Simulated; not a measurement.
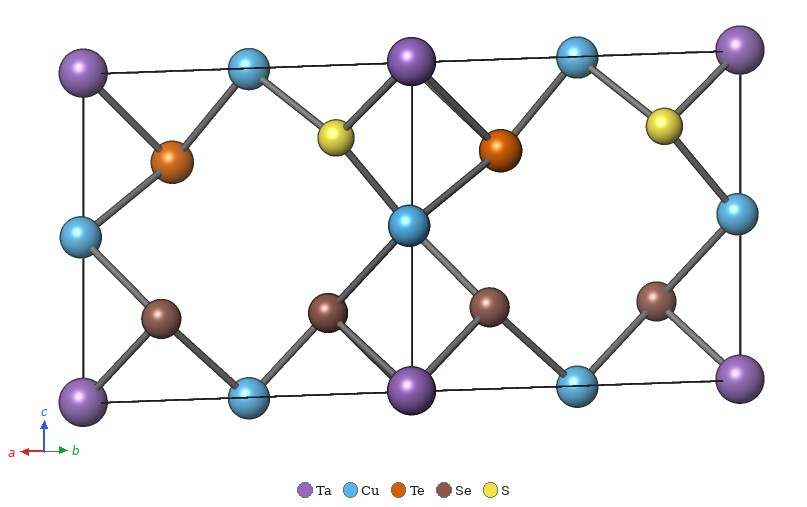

Drawn in the ball-and-stick manner and seen along [110]. The wireframe shows the conventional unit cell.

Cell dimensions are a = 8.11 Å, b = 8.15 Å, c = 5.77 Å, α = 90.00°, β = 92.84°, γ = 90.00°.

Bonds shown: Cu–S up to 2.96 Å, Cu–Se up to 3.12 Å, Cu–Te up to 3.31 Å, S–Ta up to 2.92 Å, Se–Ta up to 3.09 Å, Ta–Te up to 3.36 Å (cut-off distances).

The composition is TaCu3TeSe2S.

> To which lattice type does it belong?

Base-centred monoclinic.

> How many neighbours does Te have, and of what kind?

Each Te has three Cu and one Ta (about 2.6 Å to Cu, 2.7 Å to Ta).

> How far does the bonding extend?

The bonds build a three-dimensional framework.

The cell started as a structure listed in the Materials Project. A relaxation with DFT, PBE, plane waves, PAW gave the geometry drawn.

Time and hardware: the PBE relaxation behind this (8 atoms in its input) needed 66 s (wall time) on 4 threads of Arm Neoverse V1, with a peak memory of 0.8 GiB. The host was shared with other jobs. The program was a development build.
